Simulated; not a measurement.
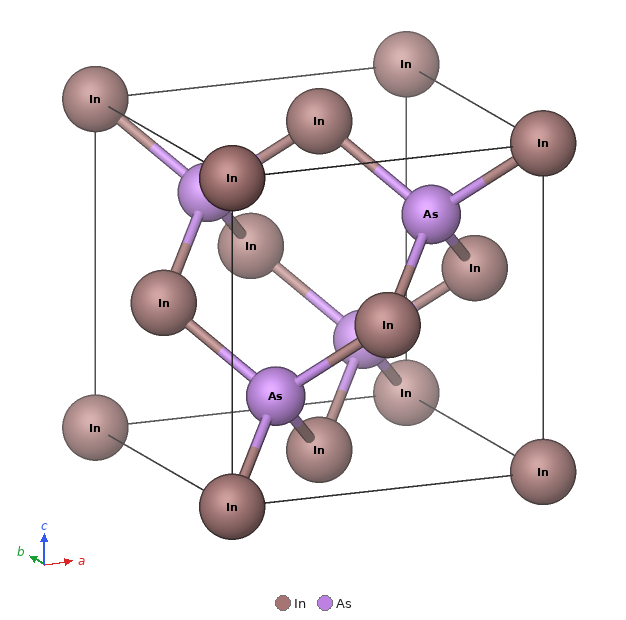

The figure gives a ball-and-stick picture of the atoms, viewed slightly off an axis. Lines trace the edges of the conventional unit cell.

What ratio of elements does the structure have?

InAs. The cell holds 4 In, 4 As, counting shared atoms by their share.

What are the crystal system and the lattice centring?

Face-centred cubic.

Identify the structure type.

Zinc blende (sphalerite type).

Describe the environment of the As atoms.

Each As has four In in a tetrahedral arrangement.

Describe the connectivity.

The bonds build a three-dimensional framework.

Source of the structure: a structure as deposited in the Crystallography Open Database. It was relaxed with the program, DFT PBEsol, scalar-relativistic, plane waves, PAW under a constraint or pressure on the cell, so some stress remains.

The PBEsol cell relaxation behind this (2 atoms in its input) needed 41 s (wall time) on one thread of Intel Xeon Platinum 8375C (Ice Lake), with a peak memory of 0.47 GiB. The host was shared with other jobs. The program was a development build.
